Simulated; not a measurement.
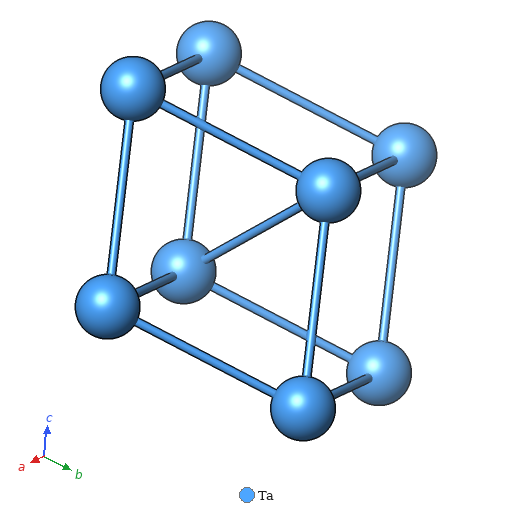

System: Ta, space group Im-3m (No. 229). The picture shows the cell.

The given structure:
```yaml
crystal:
  lattice:
    - [-1.67191, 1.67191, 1.67191]
    - [1.67191, -1.67191, 1.67191]
    - [1.67191, 1.67191, -1.67191]
  atoms:
    - { symbol: Ta, position: [0.00000, 0.00000, 0.00000] }
```

Computed with an electronic-structure code: harmonic phonon frequencies at the irreducible points of a q mesh with atoms at rest in the given cell, q in fractions of the reciprocal cell vectors, no long-range term at q = 0, imaginary frequencies are negative, the first points where there are many; plane waves with PAW datasets. Level: PBE, no spin polarisation.

- wave cutoff: 420 eV
- k mesh: 20×20×20
- occupations: Fermi–Dirac
- smearing width: 0.15 eV
- volume relative to the relaxed cell: 1.02
- phonon method: linear response
- q mesh: 2×2×2

Describe the result: the phonon frequencies at several wave vectors (in fractions of the reciprocal vectors of the given cell).

No frequency is imaginary, so the structure is stable to these displacements at the wave vectors computed. The highest mode among the wave vectors computed lies at 157.2 cm⁻¹, at (−0.5 −0.5 −0.5).

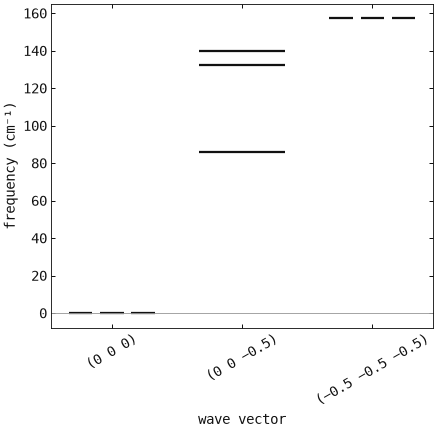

Imaginary frequencies are drawn as negative.

Keep in mind: levels loosely converged; metal sensitive to the k mesh.

The PBE phonon run behind this took 61 s of wall time on one thread of AMD EPYC 7R43 (Zen 3), with a peak memory of 1.2 GiB. The command was `dft run input.yaml --threads 1 --pin off --max-ram 3072MiB --backend cpu --events-out ev --progress --plain --runs-dir out`. The host was shared, so the time is rough. The program was a development build.
